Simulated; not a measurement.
# MnFeAs (P4/nmm): from the first guess to the electronic structure

Aim: bring MnFeAs (P4/nmm) to zero pressure, then compute its bands, density of states and charges.

Method: DFT PBE, scalar-relativistic, plane waves, PAW.

Spin polarisation is switched off on purpose; where the compound carries moments, volume, stiffness and gap are then not the real material's.

**1. The system as given**

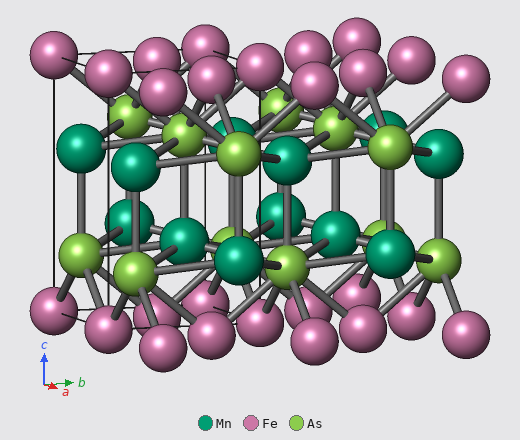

Start, viewed slightly off an axis; manganese teal, iron pink, arsenic green. 2×2×1 cells are drawn. Atoms on the faces are drawn again on the opposite ones.

As a file:

```xyz
6
Lattice="3.7429 0.0000 0.0000 0.0000 3.7429 0.0000 0.0000 0.0000 5.9947" Properties=species:S:1:pos:R:3 pbc="T T T"
Mn    0.0000    1.8715    1.9741
Mn    1.8715    0.0000    4.0206
Fe    0.0000    0.0000    0.0000
Fe    1.8715    1.8715    0.0000
As    0.0000    1.8715    4.4720
As    1.8715    0.0000    1.5227
```

**2. Full relaxation**

File input.yaml:

```yaml
crystal:
  lattice:
    - [3.7429, 0.0, 0.0]
    - [0.0, 3.7429, 0.0]
    - [0.0, 0.0, 5.9947]
  atoms:
    - { symbol: Mn, position: [0.0, 0.5, 0.3293] }
    - { symbol: Mn, position: [0.5, 0.0, 0.6707] }
    - { symbol: Fe, position: [0.0, 0.0, 0.0] }
    - { symbol: Fe, position: [0.5, 0.5, 0.0] }
    - { symbol: As, position: [0.0, 0.5, 0.746] }
    - { symbol: As, position: [0.5, 0.0, 0.254] }
basis:
  ecutwfc: 420
  ecutrho_ratio: 4
kpoints:
  mp_grid: { grid: [10, 10, 8] }
hamiltonian:
  xc: pbe
scf:
  occupations: { method: gaussian, width: 0.05 }
output:
  forces: true
  stress: true
  eigenvalues: true
relax:
  f_tol: 0.01
  max_steps: 60
  cell: { stress_tol: 0.04 }
```

On the command line:

```
> dft run input.yaml --threads 1 --pin off --max-ram 2560MiB --backend cpu --events-out ev --progress --plain --runs-dir out
```

The program printed, shortened:

```text
Warning: RAYON_NUM_THREADS=1 ignored (pool sized by the plan → 1); use --threads N
[...]
Pseudopotentials: kind: paw
Pseudopotential: Mn, paw, valence charge 15, recommended cutoff 420 eV (normal), Mn.paw
Pseudopotential: Fe, paw, valence charge 16, recommended cutoff 420 eV (normal), Fe.paw
Pseudopotential: As, paw, valence charge 15, recommended cutoff 420 eV (normal), As.paw
Functional definition: PBE
[...]
Crystal: 6 atoms, lattice volume = 83.982 Å³
Basis set: ecut = 420 eV, 1653 PW (Γ), exchange–correlation on 54×54×90 points (8 copies of the dense FFT grid, shifted against one another)
Bands: 56, of which v1, the nominal top of the filled ones, is band 46 counted from 1 (45 counted from 0)
Symmetry: 16 space group operations
Space group: P4/nmm (ITA 129), of the structure as read, at distance tolerance 4.4e-5 Å
k-points: 105 of 800
[...]
SCF iter   1: F=—  HF=-26470.020718 eV  |F-HF|=—  |Δ(HF+E_count)|=         —  Δρ=8.87e-3  dr2=3.60e-2  ethr=1.77e-3  ⟨swp⟩=5.9  Hψ=19641  notcnv=0  defer=16
[...]
relax step   1: F+E_penalty+E_count = -26470.01880144 eV  Δ(F+E_penalty+E_count) = +0.000e0 eV  max|allowed force component| = 7.635e-1 eV/Å  Δτ_max = 0.0000 Å  P = -19.122 GPa  Ω = 83.982 Å³  (8 SCF iters, dr2 threshold 1.00e-7 eV, accepted)
[...]
Entropy (-TS):   -0.007682 eV (-1.280 meV/atom)
Fermi energy:    18.715510 eV
[...]
--- Forces (eV/Å), atoms counted from 1 ---
  atom   1  Mn    -0.00000000    -0.00000000    -0.00152004
  atom   2  Mn     0.00000000     0.00000000     0.00152004
  atom   3  Fe     0.00000000    -0.00000000     0.00000000
  atom   4  Fe     0.00000000     0.00000000    -0.00000000
  atom   5  As    -0.00000000    -0.00000000     0.00246976
  atom   6  As     0.00000000     0.00000000    -0.00246976
[...]
--- Stress (GPa, compression-positive) ---
        0.012856      -0.000000       0.000000
       -0.000000       0.012856      -0.000000
        0.000000      -0.000000       0.021681
  P = ⅓ Tr σ = 0.0158 GPa (0.158 kbar)
--- Band table (eV; the first three rows and the last of 105) ---
[...]
--- Relaxed structure (5 steps of the walk, 5 accepted, 1 SCFs on fresh bases) ---
  F+E_penalty+E_count = -26470.82141359 eV   max|allowed force component| = 2.470e-3 eV/Å   (the final SCF, on the basis selected at the relaxed cell)
  cell:  # Å, volume = 73.6330 Å³
    - [3.5845404982745097, -2.4691378374087934e-34, 2.283952499603134e-33]
    - [8.230459458029312e-35, 3.58454049827451, -1.8107010807664485e-33]
    - [3.658021867902136e-33, -2.900053372751243e-33, 5.730670969714823]
  atoms:
    - { symbol: Mn, position: [2.0367823603443345e-33, 0.5, 0.32358666457320995] }
    - { symbol: Mn, position: [0.5, -6.774981324934839e-34, 0.6764133354267902] }
    - { symbol: Fe, position: [5.638671166005894e-34, 3.5161295483839035e-34, -3.01433536425374e-20] }
    - { symbol: Fe, position: [0.5, 0.5, -3.014335364253739e-20] }
    - { symbol: As, position: [-1.1020064560178822e-33, 0.5, 0.7278611345448741] }
    - { symbol: As, position: [0.5, 2.4870184610520292e-34, 0.27213886545512617] }
```

It took 6.3 min on 1 thread of Arm Neoverse N1, shared host; peak memory 0.65 GiB.

Step by step:

| step | energy from step 1 (meV/atom) | largest force component (eV/Å) | pressure (GPa) | volume (Å³/atom) |
| --- | --- | --- | --- | --- |
| 1 | 0.0 | 0.764 | -19.12 | 13.997 |
| 2 | -133.9 | 0.073 | -0.57 | 12.319 |
| 3 | -134.3 | 0.031 | 0.34 | 12.254 |
| 4 | -134.3 | 0.014 | 0.06 | 12.269 |
| 5 | -134.3 | 0.002 | 0.00 | 12.272 |
| 6 | -133.8 | 0.002 | 0.02 | 12.272 |

Step 1 is the start. Step 6 repeats the geometry before it on a plane-wave basis chosen anew for the final cell, which shifts the energy by +0.5 meV/atom. The run keeps the 16 symmetry operations that it found, so it can't reach a distortion that breaks them.

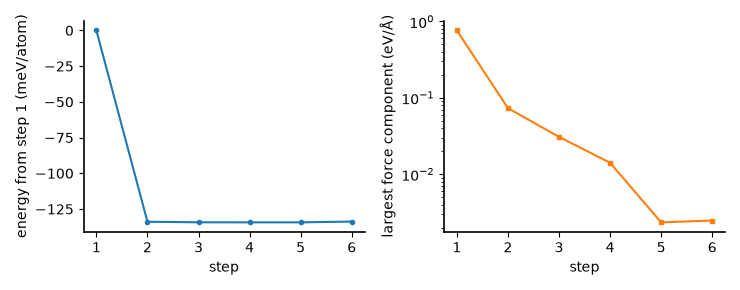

Energy (left) and largest force (right) by step.

Result: volume 12.272 Å³/atom, pressure 0.02 GPa, no gap.

**3. Full relaxation once more, on the mesh of the new cell**

File input.yaml:

```yaml
crystal:
  lattice:
    - [3.5845404983, 0.0, 0.0]
    - [0.0, 3.5845404983, 0.0]
    - [0.0, 0.0, 5.7306709697]
  atoms:
    - { symbol: Mn, position: [0.0, 0.5, 0.3235866646] }
    - { symbol: Mn, position: [0.5, 0.0, 0.6764133354] }
    - { symbol: Fe, position: [0.0, 0.0, 0.0] }
    - { symbol: Fe, position: [0.5, 0.5, 0.0] }
    - { symbol: As, position: [0.0, 0.5, 0.7278611345] }
    - { symbol: As, position: [0.5, 0.0, 0.2721388655] }
basis:
  ecutwfc: 420
  ecutrho_ratio: 4
kpoints:
  mp_grid: { grid: [12, 12, 8] }
hamiltonian:
  xc: pbe
scf:
  occupations: { method: gaussian, width: 0.05 }
output:
  forces: true
  stress: true
  eigenvalues: true
relax:
  f_tol: 0.01
  max_steps: 30
  cell: { stress_tol: 0.04 }
```

On the command line:

```
> dft run input.yaml --threads 1 --pin off --max-ram 2560MiB --backend cpu --events-out ev --progress --plain --runs-dir out
```

The program printed, shortened:

```text
Warning: RAYON_NUM_THREADS=1 ignored (pool sized by the plan → 1); use --threads N
[...]
[... 5 set-up lines as earlier in the session ...]
[...]
Crystal: 6 atoms, lattice volume = 73.633 Å³
Basis set: ecut = 420 eV, 1455 PW (Γ), exchange–correlation on 48×48×80 points (8 copies of the dense FFT grid, shifted against one another)
Bands: 56, of which v1, the nominal top of the filled ones, is band 46 counted from 1 (45 counted from 0)
[... 1 set-up line as earlier in the session ...]
Space group: P4/nmm (ITA 129), of the structure as read, at distance tolerance 4.2e-5 Å
k-points: 140 of 1152
[...]
       -0.001668       0.000000       0.000000
        0.000000      -0.001668       0.000000
        0.000000       0.000000       0.015085
  P = ⅓ Tr σ = 0.0039 GPa (0.039 kbar)
--- Band table (eV; the first three rows and the last of 140) ---
[...]
--- Relaxed structure (2 steps of the walk, 2 accepted, 1 SCFs on fresh bases) ---
  F+E_penalty+E_count = -26470.81976999 eV   max|allowed force component| = 2.847e-3 eV/Å   (the final SCF, on the basis selected at the relaxed cell)
  cell:  # Å, volume = 73.6393 Å³
    - [3.5845294842808224, 0.0, 0.0]
    - [0.0, 3.5845294842808224, 0.0]
    - [0.0, 0.0, 5.731199084673306]
  atoms:
    - { symbol: Mn, position: [3.0607216218865185e-38, 0.5, 0.32359836067998154] }
    - { symbol: Mn, position: [0.5, -2.1862297299189418e-38, 0.6764016393200185] }
    - { symbol: Fe, position: [-1.7927083785335319e-37, 3.060721621886518e-38, -3.360740748457345e-35] }
    - { symbol: Fe, position: [0.5, 0.5, 3.360740748457345e-35] }
    - { symbol: As, position: [1.3554624325497438e-37, 0.5, 0.727900063222152] }
    - { symbol: As, position: [0.5, 4.3724594598378825e-39, 0.272099936777848] }
```

Wall time 3.2 min (1 thread of Arm Neoverse N1, shared host); peak memory 0.69 GiB.

The steps of the relaxation:

| step | energy from step 1 (meV/atom) | largest force component (eV/Å) | pressure (GPa) | volume (Å³/atom) |
| --- | --- | --- | --- | --- |
| 1 | 0.0 | 0.007 | 0.02 | 12.272 |
| 2 | 0.0 | 0.003 | 0.00 | 12.273 |
| 3 | 0.0 | 0.003 | 0.00 | 12.273 |

Step 1 is the start. Step 3 repeats the geometry before it on a plane-wave basis chosen anew for the final cell, which leaves the energy as it was. The run keeps the 16 symmetry operations that it found, so it can't reach a distortion that breaks them.

Result: volume 12.273 Å³/atom, pressure 0.00 GPa, no gap.

**4. The cell, before and after**

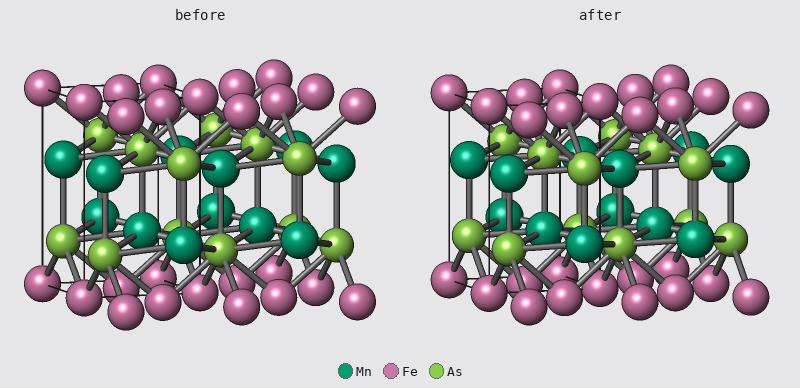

The structure before (left) and after (right), at one scale.

The cell before and after:

| cell as typed | before | after | change |
| --- | --- | --- | --- |
| a (Å) | 3.743 | 3.585 | -4.2 % |
| b (Å) | 3.743 | 3.585 | -4.2 % |
| c (Å) | 5.995 | 5.731 | -4.4 % |
| volume (Å³/atom) | 13.997 | 12.273 | -12.3 % |
| shortest distance (Å) | 2.413 | 2.317 | -4.0 % |
| space group | P4/nmm | P4/nmm | same |

[end of part 1 of 2]
